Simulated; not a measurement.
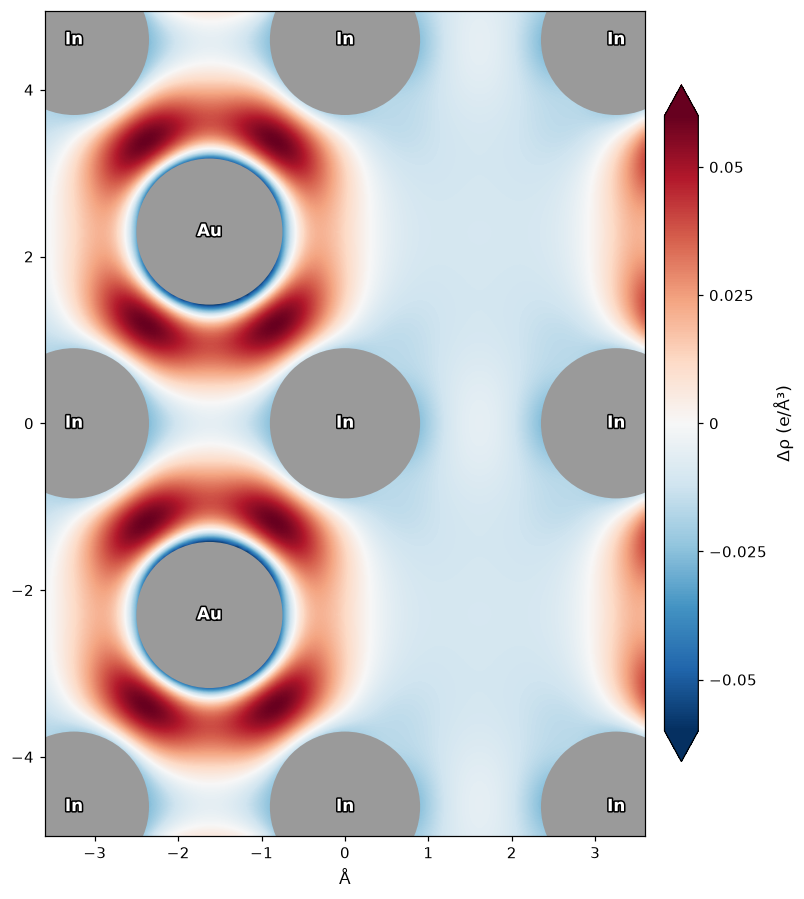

Figure. In₂Au. Density of the crystal less the densities of its In sublattice and of the rest (Au), each computed alone with the atoms in place (the rest without spin, the In sublattice without): a map on the (110) plane of the conventional cell, with grey discs over the atomic cores. Cores are masked to 0.9 Å (In) and 0.9 Å (Au).

Space group Fm-3m; the calculation finds a residual pressure of about 6 GPa at this fixed cell.

These are results of DFT PBE, scalar-relativistic, plane waves, PAW, not measurements.

In a PAW calculation such maps are meaningful between the atoms, not at the nuclei.

Question: What does the difference density show?

Answer: Over the whole cell, outside the masked cores, the largest gain, 0.06 e/Å³, lies 1.3 Å from a gold nucleus and 1.5 Å from an indium one, and the largest loss lies at the edge of the masked core of Au.
About 0.3 e is rearranged for each In atom.
By Bader's partition In carries +0.53 e, so it gives electrons to the rest. Among metals such charges hang on how the charge between the atoms is shared out.

Question: What is E(crystal) − E(In sublattice) − E(rest) for each In atom?

Answer: E(crystal) − E(In sublattice) − E(rest) is −1.8 eV for each In atom (negative: bound). The references are the frozen sublattices, not the elements, so this isn't a formation energy. A moment in a sublattice run without spin would make it less negative.

Run times: 42 s (whole crystal), 7.8 s (the rest) and 13 s (sublattice In), on 1 thread of Arm Neoverse N1 (shared host).
